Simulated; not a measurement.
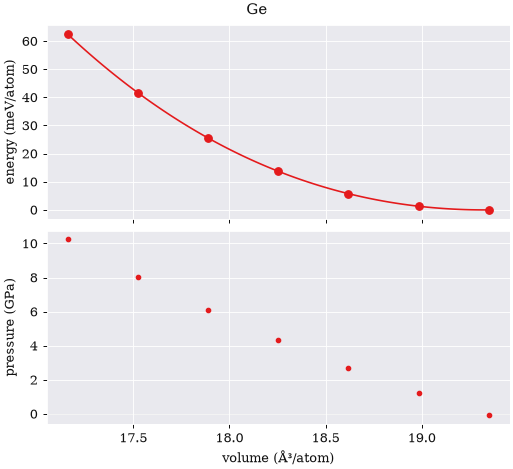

Figure. Energy and pressure against volume for Ge, space group Cmcm (No. 63).

A third-order Birch–Murnaghan fit gives V0 = 19.33 Å³/atom, B0 = 67 GPa and B′ = 4.2. The energy falls from 62.46 meV/atom at volume 17.16 Å³/atom to 0.01 meV/atom at 19.35 Å³/atom. The pressure falls from 10.24 GPa at volume 17.16 Å³/atom to −0.08 GPa at 19.35 Å³/atom.

Computed with an electronic-structure code: plane-wave DFT, no spin polarisation; energies at scaled volumes of the given cell, shape and fractions fixed, counted from the fit's minimum, third-order Birch-Murnaghan fit. Level: PBE.

k mesh 10×10×6; occupations Fermi–Dirac; smearing width 0.05 eV; potentials built-in PAW; wave cutoff 420 eV; density cutoff 1680 eV.

Cell as given: a = 2.991 Å, b = 2.991 Å, c = 4.728 Å, α = 90.00°, β = 90.00°, γ = 120.33°; 2 atoms.

Note: the fit and the printed pressures don't fully agree, or the minimum lies near the end of the range; shape and atomic fractions are frozen while scaling, which makes layered, chain and framework solids too stiff.

Timing: the PBE equation of state behind this (2 atoms in its input) needed 18 s of wall time on 2 threads of Intel Xeon at 2.7 GHz. The host was shared, so the time is rough. The program was a development build.
